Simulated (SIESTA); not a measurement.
## Energy of AlN along an even scaling of the cell

System: AlN (4 atoms in the cell).
Method: Kohn-Sham DFT of a periodic cell, PBEsol, PseudoDojo 0.4 standard, converted to PSML, no spin polarisation (SIESTA 5.4.2).

The 7 runs differ only in the geometry, by an even scaling of the cell at fixed fractional positions. The structure derives from an entry of the Crystallography Open Database.

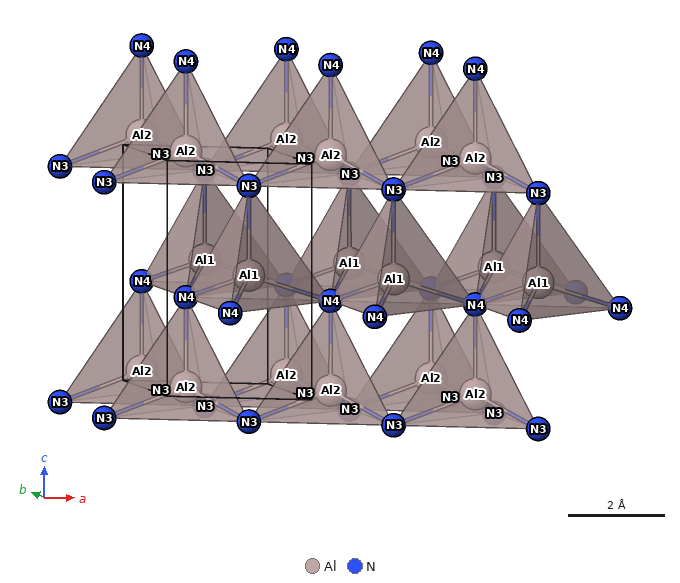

Figure 1. The structure of run 4 (polyhedral view of the cell of the calculation, repeated 3 × 2 × 1, seen slightly off an axis; polyhedra are completed across the faces of the cell; atoms are numbered from 1 in the order of the input). An atom can appear more than once, as a periodic image.

### Input of run 4
```
SystemName                      AlN
SystemLabel                     AlN
NumberOfSpecies                 2
NumberOfAtoms                   4
%block ChemicalSpeciesLabel
  1  13 Al
  2   7 N
%endblock ChemicalSpeciesLabel

LatticeConstant                 1.0 Ang
%block LatticeVectors
     3.1130000000     0.0000000000     0.0000000000
    -1.5565000000     2.6959370820     0.0000000000
     0.0000000000     0.0000000000     4.9810000000
%endblock LatticeVectors
AtomicCoordinatesFormat         Fractional
%block AtomicCoordinatesAndAtomicSpecies
     0.6666666667     0.3333333333     0.5000000000  1  Al
     0.3333333333     0.6666666667     0.0000000000  1  Al
     0.6666666667     0.3333333333     0.8800000000  2  N
     0.3333333333     0.6666666667     0.3800000000  2  N
%endblock AtomicCoordinatesAndAtomicSpecies

%block kgrid.MonkhorstPack
   10   0   0  0.0
    0  10   0  0.0
    0   0   6  0.0
%endblock kgrid.MonkhorstPack
XC.Functional                   GGA
XC.Authors                      PBEsol
PAO.BasisSize                   DZP
PAO.EnergyShift                 0.003 Ry
Mesh.Cutoff                     800 Ry
OccupationFunction              FD
ElectronicTemperature           0.05 eV
MaxSCFIterations                120
SCF.MustConverge                false
SCF.Mixer.Method                Pulay
SCF.Mixer.Weight                0.25
SCF.Mixer.History               8
SCF.DM.Tolerance                5.0e-05
SCF.H.Tolerance                 1.0e-03 eV
WriteForces                     true
Charge.Mulliken                 end
Charge.Hirshfeld                end
Charge.Voronoi                  end
SaveRho                         true
SaveElectrostaticPotential      true
```

Command:
```bash
siesta < AlN.fdf > AlN.out 2>&1
```

Run 3 has the same physical settings and fractional positions; its lattice vectors (Å) are:
```
   3.092107    0.000000    0.000000
  -1.546053    2.677843    0.000000
   0.000000    0.000000    4.947569
```

### Results, with one run withheld

| run | volume per atom (Å³) | free energy per atom, from the lowest run given (meV) | pressure (GPa) | gap on the mesh (eV) |
| --- | --- | --- | --- | --- |
| 1 | 9.824 | 34.31 | 16.33 | 4.87 |
| 2 | 10.033 | 16.52 | 11.06 | 4.67 |
| 3 | 10.242 | ? | ? | ? |
| 4 | 10.451 | 0.00 | 1.92 | 4.28 |
| 5 | 10.660 | 0.15 | −2.06 | 4.10 |
| 6 | 10.869 | 5.20 | −5.62 | 3.92 |
| 7 | 11.078 | 14.73 | −8.89 | 3.75 |

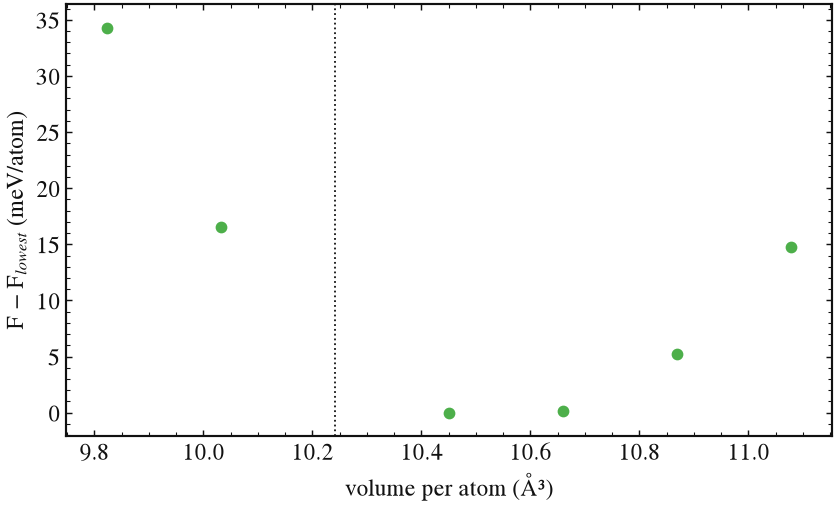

Figure 2. Free energy per atom of the runs given; the dotted line marks run 3.

What should run 3 give?

A cubic polynomial in V^(−2/3) (the Birch–Murnaghan form), fitted to the 6 runs given, misses them by at most 0.01 meV per atom. With x = V^(−2/3) − 0.20894 Å⁻², it reads F = −0.2012 + 712.35 x + 3.4243e+05 x² − 1.4892e+05 x³ (meV per atom). At run 3 it gives 5.28 meV per atom, and the run itself gives 5.28. The slope of the fit gives a pressure −dF/dV of 6.25 GPa there, and the run prints 6.28 GPa. The fit has its minimum at 10.549 Å³ per atom, where V d²F/dV² gives 200 GPa. Cell shape and fractional positions are held, so this is the stiffness under even scaling; the relaxed bulk modulus wasn't computed. The gap on the mesh goes, without turning, from 4.87 eV in run 1 to 3.75 eV in run 7; run 3 has 4.47 eV. These are gaps of this functional on this mesh, which can miss the band edges; they aren't the measured gap.

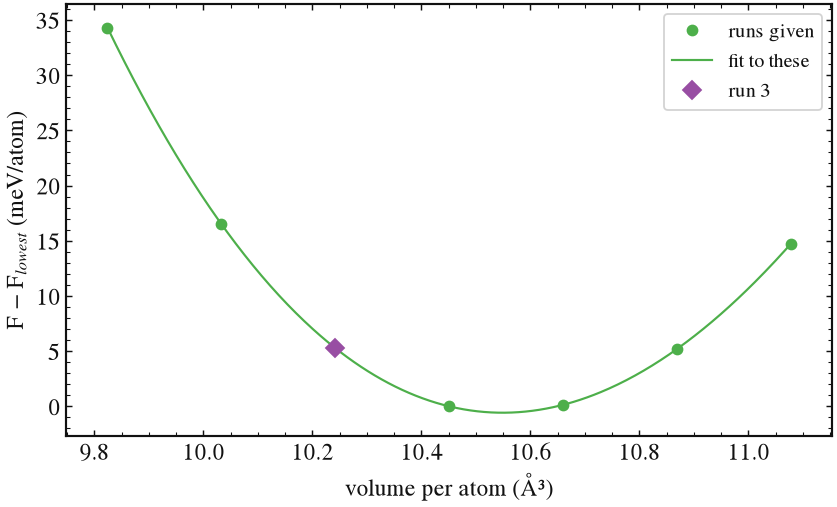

Figure 3. The fit and the withheld run.

### Some lines of the output (run 3)
```
[...]
outcell: Cell volume (Ang**3)        :     40.9667
stepf: Fermi-Dirac step function
siesta: Etot    =      -688.288395
siesta: FreeEng =      -688.288395
        iscf     Eharris(eV)        E_KS(eV)     FreeEng(eV)     dDmax    Ef(eV) dHmax(eV)
siesta: E_KS(eV) =             -694.0151
siesta: E_KS - E_eggbox =      -694.0151
siesta: Etot    =      -694.015108
siesta: FreeEng =      -694.015108
siesta:         Fermi =      -6.616786
siesta: Cell volume =         40.966748 Ang**3
    Orbital volume contribution        =           4.434716 eV
```

Notes: Points of doubt noted for this run: mulliken charges of long orbitals. With a small basis of atomic orbitals these values can differ much from converged plane-wave results.

Cost: 7 timed runs behind this (PBEsol single point; inputs of 4 atoms) needed 2.4 to 3.1 min of wall time each (median 2.8 min), on one thread of Intel Xeon Platinum 8488C (Sapphire Rapids). The hosts were shared with other jobs.
